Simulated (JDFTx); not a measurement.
**A series of single points on TlCl**

System: TlCl (Pm-3m, 2 atoms in the cell).
Method: Kohn-Sham DFT of a periodic cell, LDA, PseudoDojo-SR-LDA-0.4.1-standard, no spin polarisation (JDFTx 1.7.0 (patched build)).

The 7 runs differ only in the geometry, by an even scaling of the cell at fixed fractional positions. The structure derives from an entry of the Crystallography Open Database.

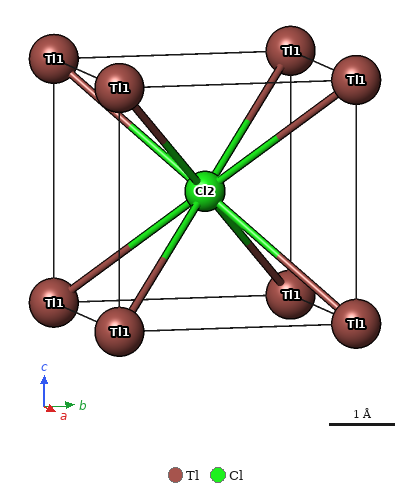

Figure 1. The structure of run 4 (ball-and-stick view of the cell of the calculation, seen slightly off an axis; atoms are numbered from 1 in the order of the input).

**Input of run 4**
```
lattice \
    7.2452099618     0.0000000000     0.0000000000 \
    0.0000000000     7.2452099618     0.0000000000 \
    0.0000000000     0.0000000000     7.2452099618
coords-type Cartesian
ion Tl     0.0000000000     0.0000000000     0.0000000000 1
ion Cl     3.6226049809     3.6226049809     3.6226049809 1

ion-species pseudo/Tl.upf
ion-species pseudo/Cl.upf
elec-cutoff 31 248
elec-ex-corr lda-PW
kpoint-folding 7 7 7
elec-smearing Fermi 0.0018374661
elec-n-bands 16
electronic-SCF nIterations 100 energyDiffThreshold 1e-09
electronic-minimize nIterations 30 energyDiffThreshold 1e-7
forces-output-coords Cartesian

dump-name run.$VAR
dump End Ecomponents EigStats BandEigs Kpoints Forces Stress
```

Command:
```bash
jdftx -c 1 -i TlCl.in -o TlCl.out
```

Run 5 differs from it as follows:
```diff
-    7.2452099618     0.0000000000     0.0000000000 \
-    0.0000000000     7.2452099618     0.0000000000 \
-    0.0000000000     0.0000000000     7.2452099618
+    7.2931928832     0.0000000000     0.0000000000 \
+    0.0000000000     7.2931928832     0.0000000000 \
+    0.0000000000     0.0000000000     7.2931928832
-ion Cl     3.6226049809     3.6226049809     3.6226049809 1
+ion Cl     3.6465964416     3.6465964416     3.6465964416 1
```

**Results, with one run withheld**

| run | volume per atom (Å³) | free energy per atom, from the lowest run given (meV) | pressure (GPa) | gap on the mesh (eV) |
| --- | --- | --- | --- | --- |
| 1 | 26.488 | 0.00 | −1.72 | 2.29 |
| 2 | 27.052 | 6.98 | −2.29 | 2.31 |
| 3 | 27.615 | 15.85 | −2.79 | 2.33 |
| 4 | 28.179 | 26.34 | −3.22 | 2.36 |
| 5 | 28.743 | ? | ? | ? |
| 6 | 29.306 | 51.39 | −3.91 | 2.40 |
| 7 | 29.870 | 65.58 | −4.19 | 2.42 |

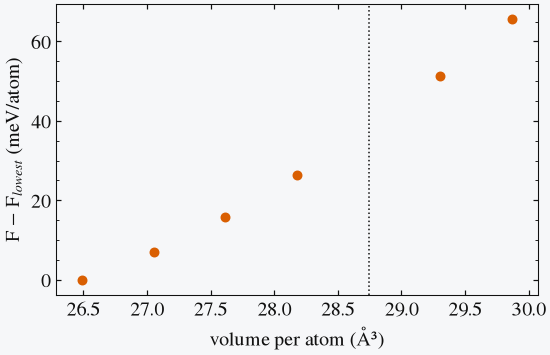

Figure 2. Free energy per atom of the runs given; the dotted line marks run 5.

Fit the runs given and predict run 5.

A cubic polynomial in V^(−2/3) (the Birch–Murnaghan form), fitted to the 6 runs given, misses them by at most 0.01 meV per atom. With x = V^(−2/3) − 0.10834 Å⁻², it reads F = 23.666 − 7503.6 x + 4.3348e+05 x² + 2.6292e+06 x³ (meV per atom). At run 5 it gives 38.27 meV per atom, and the run itself gives 38.25. The slope of the fit gives a pressure −dF/dV of −3.57 GPa there, and the run prints −3.59 GPa. The fit has no minimum inside this range. The gap on the mesh goes, without turning, from 2.29 eV in run 1 to 2.42 eV in run 7; run 5 has 2.38 eV. These are gaps of this functional on this mesh, which can miss the band edges; they aren't the measured gap.

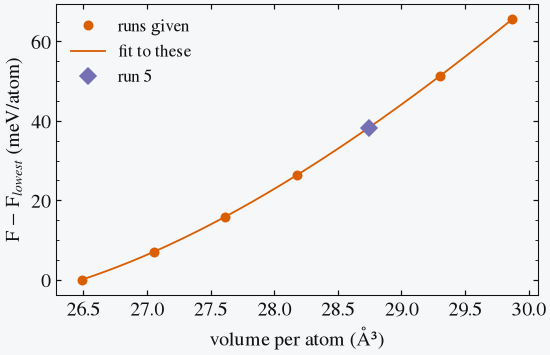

Figure 3. The fit and the withheld run.

**Some lines of the output (run 5)**
```
[...]
unit cell volume = 387.93
     Etot =      -66.0109496040929145
        F =      -66.0109496040930850
	HOMO-LUMO gap: +0.087413
	Optical gap  : +0.087413 at state 3 ( [ +0.000000 +0.000000 +0.428571 ] spin 0 )
```

Notes: Spin–orbit coupling is left out, which matters for Tl.

Cost: 7 timed runs behind this (LDA equation of state; inputs of 2 atoms) took 39 to 58 s of wall time each (median 47 s), on one thread of Arm Neoverse V1. The hosts were shared, so the times are rough.
